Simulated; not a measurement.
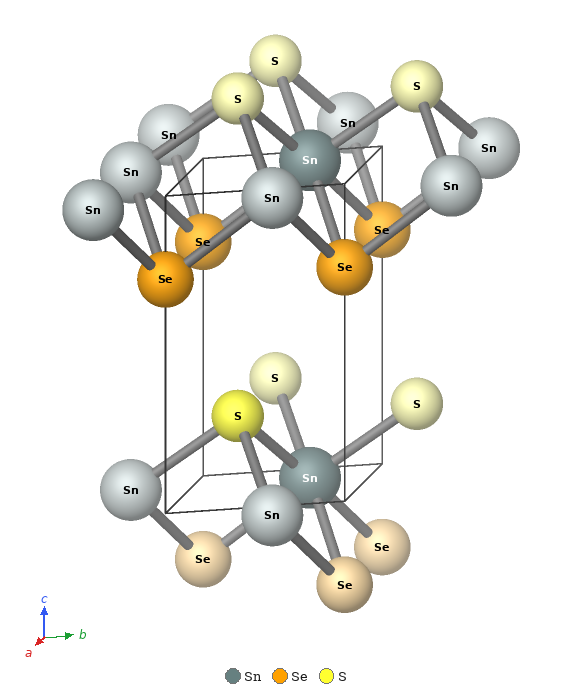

We look at a ball-and-stick model of the crystal slightly off an axis. Atoms at the boundary of the conventional unit cell (the box) are drawn once for each face, edge or corner they touch. The first bonded neighbours in the surrounding cells are also shown, in fainter colours.

SnSeS, space group P3m1 (No. 156), a = 3.55 Å, b = 3.55 Å, c = 6.10 Å, α = 90.00°, β = 90.00°, γ = 120.00°.

Electronic-structure method: unnamed code, DFT, r2SCAN, plane waves, PAW. Parameters: plane-wave cutoff 500 eV, k-point mesh 12×12×4, no spin polarisation.

**How large a gap does the method give, if there is one?**

A semiconductor at this level, with a gap of 0.77 eV, indirect; the smallest direct gap is 1.74 eV.

**How far is the cell from zero pressure?**

The computed pressure is 8.4 GPa (compressed: it would expand). The stress isn't hydrostatic: its largest component is 11.3 GPa in size.

The initial geometry was a structure listed in the Materials Project. The cell was then strained or its atoms displaced on purpose. It was run through an electronic-structure code as a DFT input.

At this level of theory the cell isn't at rest (compressed, at 8 GPa), so its distances can differ from those at equilibrium, the more so the softer the solid.

Run time: the r2SCAN single point behind this (3 atoms in its input) needed 7.4 s of wall time on 4 threads of Arm Neoverse V1, with a peak memory of 0.52 GiB. The command was `dft run input.yaml --threads 4 --pin off --max-ram 4608MiB --backend cpu --events-out ev --progress --plain --runs-dir out`. The host was shared, and the program was a development build.
